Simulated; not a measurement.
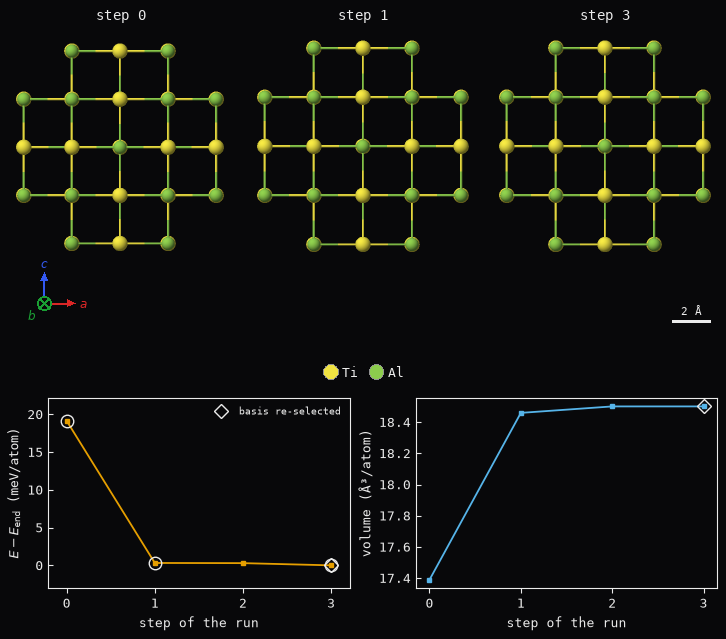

Frames of a relaxation of solid TiAl (a generated structure, set up in Fm-3m), marked on the history of the run. The picture is a ball-and-stick view of the conventional cell (4 times the calculation's cell), seen along the b axis. Lengths and directions refer to the drawn axes.

Case: B → Al, Zr → Ti on all its sites, cell and atoms relaxed.

Method: DFT PBE, scalar-relativistic, plane waves, PAW. (plane-wave cutoff 420 eV; k-point mesh 14 × 14 × 14; occupations gaussian; smearing width 0.1 eV; no spin polarisation; cell and atoms relaxed; force threshold 0.01 eV/Å; at most 60 steps)

**Describe the path.**

No atom moves by more than 0.005 Å relative to the cell. Cell: a = b = c 5.181 → 5.290 Å (+2.1 %). Volume +6.4 %. Some distances before and after: Al–Ti 2.591 → 2.645 Å. The space group stays Fm-3m (No. 225). After 2 accepted moves (3 points after the start) the energy has fallen by 19.1 meV per atom. All forces vanish by symmetry, so only the cell relaxes. Pressure: 5.75 GPa at the start and 0.04 GPa at the end. At 1 point the geometry stayed and the basis and grid were re-selected for the new cell (energy shift of 0.3 meV per atom at most each time). Energy changes below include the shifts from bases selected anew. From step 0 to 1: volume +6.2 %, energy −18.8 meV per atom. From step 1 to 3: volume +0.2 %, energy −0.3 meV per atom.

The PBE cell relaxation behind this (2 atoms in its input) needed 8.9 s (wall time) on one thread of Arm Neoverse V2, with a peak memory of 0.34 GiB. Command: `dft run input.yaml --threads 1 --pin off --max-ram 2560MiB --backend cpu --events-out ev --progress --plain --runs-dir out`. The host was shared, and the program was a development build.
